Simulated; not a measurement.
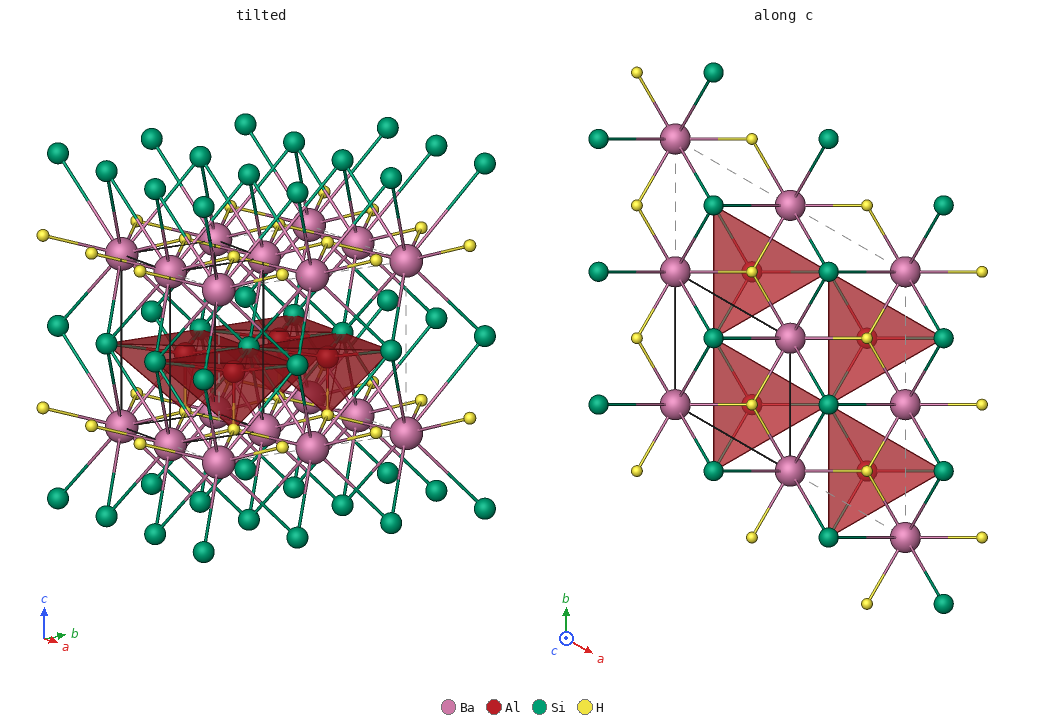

This polyhedral model is shown slightly off an axis and along the c axis. Solid lines give the simulation cell, repeated here 2×2×1 times. Some neighbours outside the box are added.

Input deck:
```yaml
crystal:
  lattice:
    - [4.3307709203, 0.0, 0.0]
    - [-2.1653854601, 3.7505576349, 0.0]
    - [0.0, 0.0, 5.2105152337]
  atoms:
    - { symbol: Ba, position: [0.0, 0.0, 0.0021449636] }
    - { symbol: Al, position: [0.6666666667, 0.3333333333, 0.4655345696] }
    - { symbol: Si, position: [0.3333333333, 0.6666666667, 0.544113406] }
    - { symbol: H, position: [0.6666666667, 0.3333333333, 0.1311080608] }
basis:
  ecutwfc: 420
kpoints:
  mp_grid: { grid: [6, 6, 6] }
  band_path:
    path:
      - [[0.0, 0.0, 0.0], [0.5, 0.0, 0.0], [0.33333333, 0.33333333, 0.0], [0.0, 0.0, 0.0], [0.0, 0.0, 0.5], [0.5, 0.0, 0.5], [0.33333333, 0.33333333, 0.5], [0.0, 0.0, 0.5]]
      - [[0.5, 0.0, 0.5], [0.5, 0.0, 0.0]]
      - [[0.33333333, 0.33333333, 0.5], [0.33333333, 0.33333333, 0.0]]
    npoints: 14
hamiltonian:
  xc: pbe
scf:
  occupations: { method: gaussian, width: 0.02 }
  n_extra_bands: 10
output:
  forces: true
  stress: true
  eigenvalues: true
  populations: true
  dos: { projected: true, de: 0.02, nscf_kmesh: { grid: [9, 9, 9] } }
  bader: true
  write_density: true
  write_potential: true
  elf: true
  volumetric_format: npy
```
Run as:
```sh
dft run input.yaml --threads 1 --pin off --max-ram 2560MiB --backend cpu --events-out ev --progress --plain --runs-dir out
```

Level of theory and settings: DFT PBE, scalar-relativistic, plane waves, PAW, 420 eV cutoff, a 6×6×6 k-point grid, Gaussian smearing of 0.02 eV, no spin polarisation.

### Does it come out as a metal, or with a gap?

A semiconductor at this level, with a gap of 0.74 eV, indirect; the smallest direct gap is 1.27 eV.

### What is the computed pressure?

The computed pressure is 0.0 GPa, close to zero.

The model was built from a structure listed in the Materials Project. Earlier steps of the study may have refined or changed the cell and positions. It was run through an electronic-structure code as a DFT input.

A run of the PBE single point behind this (4 atoms in its input) needed 71 s of wall time on one thread of Arm Neoverse V1, with a peak memory of 0.39 GiB. The host was shared, and the program was a development build.
